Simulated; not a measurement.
## Single-point calculation of BN

System: BN (I-4m2, 2 atoms in the cell).
Method: DFT r2SCAN, scalar-relativistic, plane waves, PAW, no spin polarisation.

The structure derives from a Materials Project entry. It belongs to a series of runs on one base structure; here: ratio of the length along z to the lengths across it x 0.707, volume and fractional coordinates fixed. Figures and captions count atoms from 1; the log counts them from 0 in places.

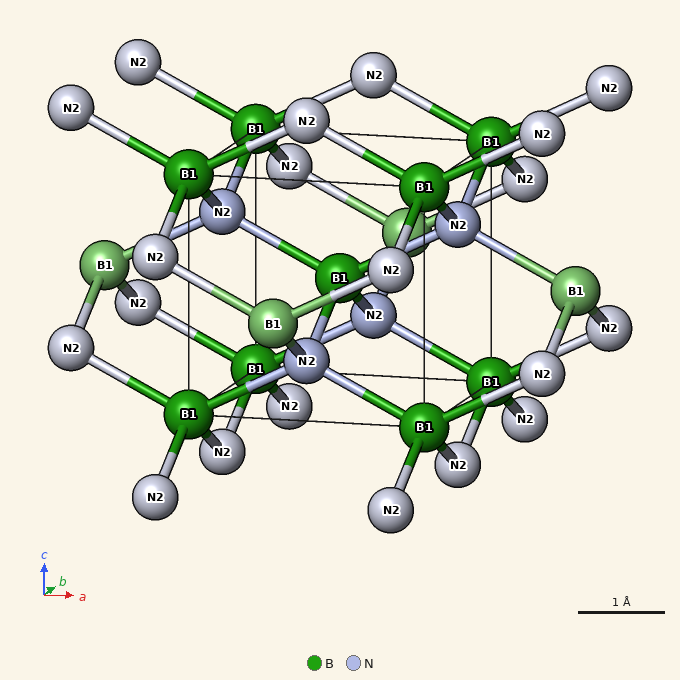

Figure 1. The structure as given in the input (ball-and-stick view of the cell 2 times as large as that of the calculation, set on its symmetry axes, seen slightly off an axis; neighbours outside the cell are drawn fainter; atoms are numbered from 1 in the order of the input). An atom can appear more than once, as a periodic image. Near neighbours in the periodic cell (some may lie outside the picture): B has 4 N at 1.60 Å; N has 4 B at 1.60 Å.

## Input file
```yaml
crystal:
  lattice:
    - [0.0, 2.0259369301, 1.4323374096]
    - [2.0259369301, 0.0, 1.4323374096]
    - [2.0259369301, 2.0259369301, 0.0]
  atoms:
    - { symbol: B, position: [0.0, 0.0, 0.0] }
    - { symbol: "N", position: [0.75, 0.75, 0.75] }
basis:
  ecutwfc: 500
kpoints:
  mp_grid: { grid: [12, 12, 12] }
hamiltonian:
  xc: r2scan
scf:
  occupations: { method: gaussian, width: 0.05 }
output:
  forces: true
  stress: true
  eigenvalues: true
  write_density: true
  write_potential: true
  elf: true
  volumetric_format: npy
```

Command:
```bash
dft run input.yaml --threads 1 --pin off --max-ram 2560MiB --backend cpu --events-out ev --progress --plain --runs-dir out
```

## What the program printed
```
Engine: dft, x86_64-unknown-linux-gnu
Pseudopotentials: kind: paw
Pseudopotential: B, paw, valence charge 3, recommended cutoff 500 eV (meta_gga), B.paw
Pseudopotential: N, paw, valence charge 5, recommended cutoff 500 eV (meta_gga), N.paw
Functional definition: r2SCAN
  parameter k0 = 0.174
  parameter k1 = 0.065
  parameter a1 = 4.9479
  exchange = r2scan_x(k0 = k0, k1 = k1, a1 = a1)
  correlation = r2scan_c
Crystal: 2 atoms, lattice volume = 11.758 Å³
Basis set: ecut = 500 eV, 321 PW (Γ), exchange–correlation on 80×80×96 points (64 copies of the dense FFT grid, shifted against one another)
Bands: 8, of which v1, the nominal top of the filled ones, is band 4 counted from 1 (3 counted from 0)
Symmetry: 8 space group operations
Space group: I-4m2 (ITA 119), of the structure as read, at distance tolerance 2.3e-5 Å
k-points: 163 of 1728 (time reversal used)
Non-local potential: B, projectors of the file, l = 0: 2, l = 1: 2, l = 2: 1
Non-local potential: N, projectors of the file, l = 0: 2, l = 1: 2, l = 2: 1
PAW form: soft (Blöchl's): semilocal exchange-correlation on the pseudo side does not see the compensation charge
PAW frozen core: B, regenerated for the run's functional (the file was generated under x = pbe(κ = 0.804, μ = 0.2195149727645171), c = pbe(β = 0.06672455060314922))
PAW frozen core: N, regenerated for the run's functional (the file was generated under x = pbe(κ = 0.804, μ = 0.2195149727645171), c = pbe(β = 0.06672455060314922))
PAW one-centre angular grid: B, 302 points (default); XC on 160 Gauss nodes
PAW one-centre angular grid: N, 302 points (default); XC on 160 Gauss nodes
Initial density: superposition of atomic densities (neutral atoms: chi_scale 0, normalization atom), corrected by the library's trained network
Initial wavefunctions: pseudopotential atomic-orbital guess
Functional: x = r2scan, c = r2scan; τ floored in thin density (d = 2e-4 eV/Å³)
SCF iter   1: F=—  HF=-542.537183 eV  |F-HF|=—  |Δ(HF+E_count)|=         —  Δρ=1.48e-2  dr2=2.03e-2  dr2_τ=2.87e-1  ethr=1.77e-3  ⟨swp⟩=4.5  Hψ=8628  notcnv=0
preconditioner: auto → none  [insulator: Δε(μ)=1.286 eV  Ē_g=20.374 eV  σ=0.050 eV  W_gap=1.00  n_scr=0 (ndim 8)  ℏωp=30.6 eV  f_vac=0.000  D(μ)=0.00/eV (n_scr^D=0)  ε∞_Penn≈3.3]
SCF iter   2: F=—  HF=-542.628061 eV  |F-HF|=—  |Δ(HF+E_count)|=   9.09e-2  Δρ=7.23e-3  dr2=2.18e-3  dr2_τ=4.07e-4  ethr=2.54e-4  ⟨swp⟩=2.0  Hψ=3912  notcnv=0
SCF iter   3: F=—  HF=-542.628279 eV  |F-HF|=—  |Δ(HF+E_count)|=   2.18e-4  Δρ=2.32e-3  dr2=2.56e-4  dr2_τ=4.30e-5  ethr=2.72e-5  ⟨swp⟩=1.0  Hψ=1304  notcnv=0
SCF iter   4: F=—  HF=-542.628292 eV  |F-HF|=—  |Δ(HF+E_count)|=   1.33e-5  Δρ=2.60e-4  dr2=5.67e-6  dr2_τ=6.23e-7  ethr=3.20e-6  ⟨swp⟩=2.0  Hψ=1956  notcnv=0
SCF iter   5: F=—  HF=-542.628291 eV  |F-HF|=—  |Δ(HF+E_count)|=   1.04e-6  Δρ=6.55e-5  dr2=3.53e-7  dr2_τ=2.19e-8  ethr=7.09e-8  ⟨swp⟩=2.4  Hψ=1851  notcnv=0
SCF iter   6: F=-542.628292 eV  HF=-542.628292 eV  |F-HF|=1.41e-9  |Δ(HF+E_count)|=   9.60e-8  Δρ=9.47e-6  dr2=5.03e-9  dr2_τ=3.52e-10  ethr=1.25e-9  ⟨swp⟩=8.9  Hψ=8970  notcnv=0
SCF 1 converged in 6 iterations: F = -542.628292 eV  dr2 = 5.03e-9
  greatest PAW one-centre occupation: 0.797 electrons in one spin orbital (limit 2), on the N atom at site 1 (counted from 0), in its partial waves of l = 0
```

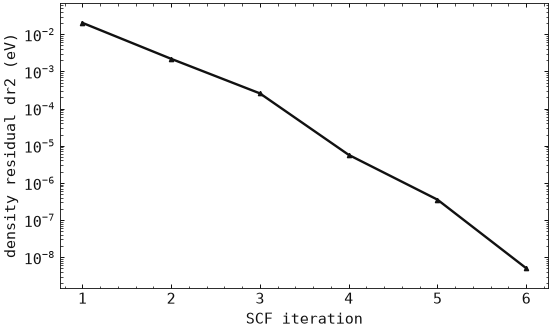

Figure 2. Convergence of the self-consistent field: density residual dr2 against the SCF iteration. The residual falls at every step.

```
SCF converged after 6 iterations
Free energy (F): -542.628292 eV
Harris-Foulkes:  -542.628292 eV  (|F-HF|=1.41e-9)
Internal energy: -542.628292 eV  (E = F + TS)
E sigma→0 (E₀):  -542.628292 eV
Fermi energy:    13.513152 eV
--- Per-component energies (eV) ---
  E_band       = 26.268035
  E_kinetic    = 184.280363
  E_local      = -163.753601  (includes V_loc(G=0)·N_el)
  E_nonlocal   = 55.738227
  E_hartree    = 46.467795
  E_xc         = -91.798778
  E_vxc        = -127.045977  (∫ρ·V_xc dr)
  E_paw        = -209.196928  (= ΣΔE_a)
  E_vpaw       = -22.843744  (= ΣTr[D̂ρ^β])
  E_aug_tail   = 0.000023  (compensation charges beyond the density's cutoff)
  E_vtau       = 6.957909  (kinetic-family band-sum trace: ∫τ·v_τ [+ j·A + Jᵃ·Aᵃ] dr)
  E_ewald      = -364.317386
  E_core_change = -0.048007  (= ΣΔE_core)
  E_smearing   = -0.000000  (= −TS)
  E_closure    = -0.000000  (closes the sum)
  Σ components = -542.628292   (vs F -542.628292, Δ=0.00e0)
--- Forces (eV/Å), atoms counted from 1 ---
  atom   1  B     -0.00000000     0.00000000    -0.00000000
  atom   2  N      0.00000000    -0.00000000     0.00000000
  max |Σ_I F_I| component: 2.22e-16 eV/Å
--- Stress (GPa, compression-positive) ---
      -50.735932       0.000000       0.000000
       -0.000000     -50.735932       0.000000
        0.000000       0.000000      90.447592
  P = ⅓ Tr σ = -3.6748 GPa (-36.748 kbar)
--- Band table (eV; the first three rows and the last of 163) ---
  k-point 0: bands = ["-9.9884", "10.5429", "10.5429", "12.8585", "20.4816", "21.8094", "22.8123", "22.8123"]
  k-point 1: bands = ["-9.7981", "10.0338", "10.2639", "12.4792", "20.1051", "22.1864", "22.8056", "23.3530"]
  k-point 2: bands = ["-9.2342", "8.4100", "9.5754", "11.9015", "19.3368", "22.5717", "22.9682", "24.6716"]
  k-point 162: bands = ["-1.8550", "3.6180", "3.6180", "6.0436", "14.1678", "15.5678", "30.3852", "30.3852"]
```

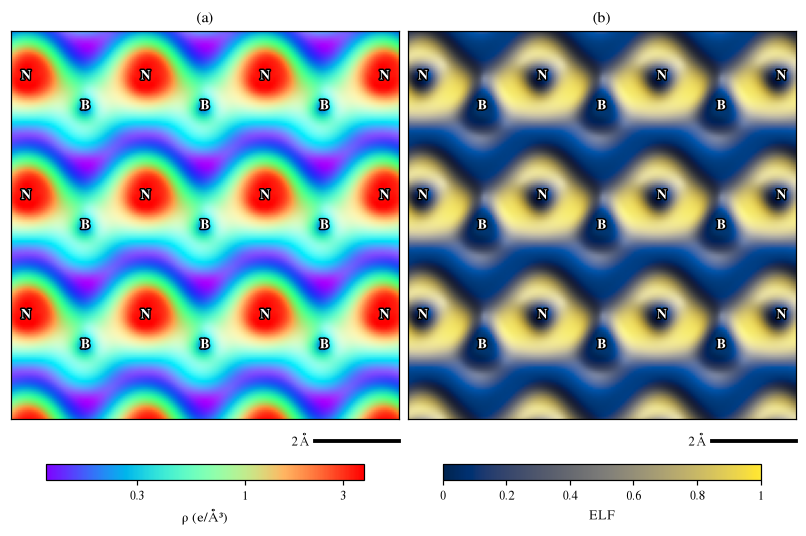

Figure 3. (a) valence pseudo-density; (b) electron localisation function on the (010) plane of the conventional cell. Away from the nuclei the density in this plane falls to 0.11 e/Å³ at its lowest. In a PAW calculation such maps are meaningful between the atoms, not at the nuclei.

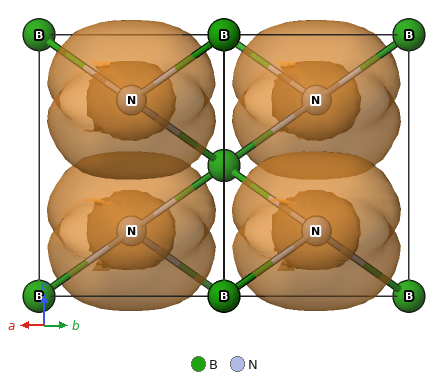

Figure 4. Isosurface of the ELF at 0.7 (orange), seen along [110]. Core shells and regions of very low density are left out. Sticks mark near contacts. The outline is the cell set on symmetry axes.

## Results in brief

| quantity | value |
| --- | --- |
| outcome | converged |
| space group (tolerance 0.01 Å) | I-4m2 (119) |
| electrons treated | 8 |
| free energy | −542.6283 eV |
| Fermi energy | 13.513 eV |
| gap on the k-point mesh | 1.31 eV |
| pressure | −3.67 GPa |
| largest force (length of the vector) | under 0.001 eV/Å |
| hardware | 1 thread of Intel Xeon (Granite Rapids), 32 GiB of memory available, shared host |
| wall time | 2.5 s |
| peak memory | 0.4 GiB |
